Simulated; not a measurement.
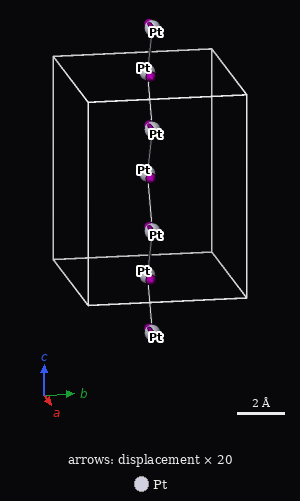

A relaxation of a wire of composition Pt. The starting structure is drawn; purple arrows show the displacements (the part carried along by the change of the cell is left out), 20 times their true length.

Style: ball-and-stick. Shown: the 2 repeat of the cell, with the vacuum cut short, slightly off an axis.

Case: zigzag chain of atoms.

All numbers below come from an electronic-structure code, DFT PBE, scalar-relativistic, plane waves, PAW.

The input:
```yaml
crystal:
  lattice:
    - [10.1, 0.0, 0.0]
    - [0.0, 9.3, 0.0]
    - [0.0, 0.0, 4.5478170943]
  atoms:
    - { symbol: Pt, position: [0.443715135, 0.5, 0.0], spin: 1.5 }
    - { symbol: Pt, position: [0.556284865, 0.5, 0.5], spin: 1.5 }
basis:
  ecutwfc: 420
kpoints:
  mp_grid: { grid: [1, 1, 14] }
hamiltonian:
  xc: pbe
scf:
  occupations: { method: gaussian, width: 0.05 }
output:
  forces: true
  stress: true
  eigenvalues: true
  populations: true
  write_density: true
  write_potential: true
  elf: true
  volumetric_format: npy
magnetization:
  spin_polarized: true
relax:
  adjacent_minimum: "off"
  f_tol: 0.01
  max_steps: 45
  cell: { fix: [a, b, alpha, beta, gamma], stress_tol: 0.03 }
```

Run as
```bash
dft run input.yaml --threads 2 --pin off --max-ram 5120MiB --backend cpu --events-out ev --progress --plain --runs-dir out
```

### Describe the change and its energy.

The energy falls by 0.417 eV per cell of the calculation in 5 accepted moves (6 points after the start). The largest force component goes from 1.5 to 0.0066 eV/Å. The SCF was repeated once at an unchanged geometry on a basis and grid sized afresh for the cell, which shifted the energy by 2.1 meV per cell of the calculation at most. The largest moves relative to the structure's centre, 0.061 Å, are those of Pt1 and Pt2. Along the periodic axis the drawn cell goes c 9.096 → 8.499 Å (−6.6 %). Near-neighbour distances that change, for instance: Pt1–Pt2 2.542 → 2.355 Å. Bond angles that change, for instance: Pt2–Pt1–Pt2 126.9° → 128.9°. The program noted that the starting moments weren't kept. Cost: 3.6 min on 2 threads of Intel(R) Xeon(R) Processor @ 2.50GHz (Skylake/Cascade Lake), on a shared host, peak memory 0.68 GiB.

Limits of the set-up: the k-point mesh may be coarse for a cell with partly filled bands.
